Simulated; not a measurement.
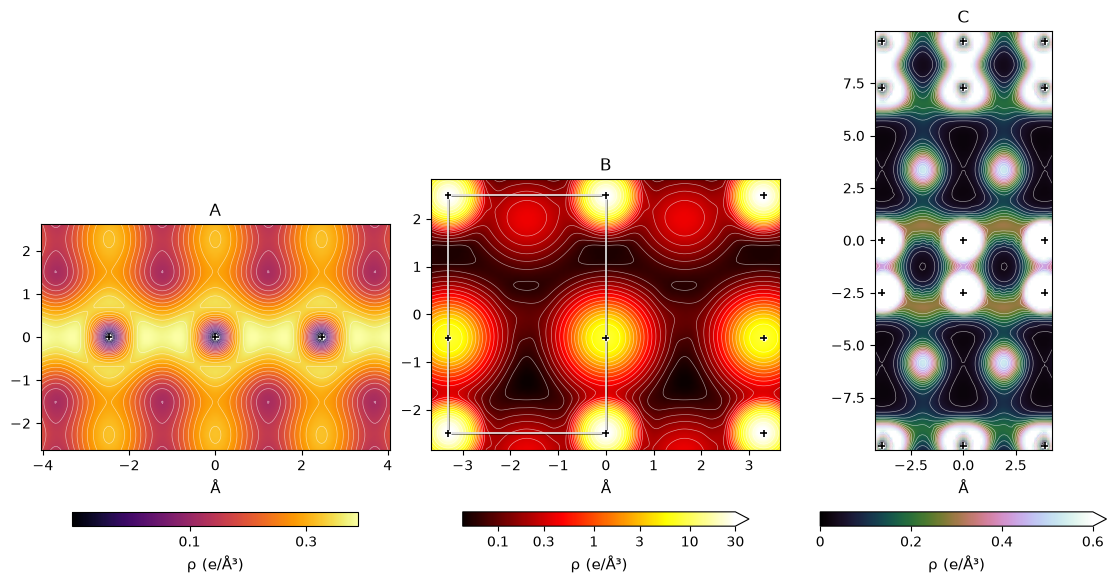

The valence pseudo-density of 3 systems, each on a plane through atoms (crosses mark nuclei in the plane).

These are results of Kohn-Sham DFT of a periodic cell, PBE0, built-in PAW, not measurements.

System 1: MgO, the (010) plane of the conventional cell. Space group P6₃mc; a cell that goes back to a database of computed crystals (as listed there, or changed since), not necessarily the ambient phase.

```yaml
crystal:
  lattice:
    - [3.30779, 0.00000, 0.00000]
    - [-1.65389, 2.86463, 0.00000]
    - [0.00000, 0.00000, 4.98288]
  atoms:
    - { symbol: Mg, position: [0.66667, 0.33333, 0.50216] }
    - { symbol: Mg, position: [0.33333, 0.66667, 0.00216] }
    - { symbol: O, position: [0.66667, 0.33333, 0.90244] }
    - { symbol: O, position: [0.33333, 0.66667, 0.40244] }
```

System 2: Si, the (110) plane of the conventional cell. Space group P6/mmm; a cell that goes back to a database of computed crystals (as listed there, or changed since), not necessarily the ambient phase.

System 3: GaP, the (100) plane of the conventional cell. Space group R-3m; a cell that goes back to a database of computed crystals (as listed there, or changed since), not necessarily the ambient phase; computed pressure about −2 GPa in this cell.

### Match each panel to its system.

Panel A is system 2, Si: the plane holds Si. Si–Si (2.47 Å): ρ at the midpoint is about 0.46 e/Å³. Panel B is system 1, MgO: the plane holds Mg and O. Mg–O (1.99 Å): ρ is about 0.43 e/Å³ halfway. Panel C is system 3, GaP: the plane holds Ga and P. P–P (2.21 Å): ρ is about 0.77 e/Å³ halfway.

Wall time of the runs: PBE0 single point, 33 s; PBE0 band structure (2 runs, 4 atoms), 24 s to 2.1 min each. They ran on one NVIDIA H100 GPU, with 2 threads of AMD EPYC 7R13 (Zen 3). The times give a sense of scale, and aren't a controlled comparison. The hosts were shared, and the program was a development build.
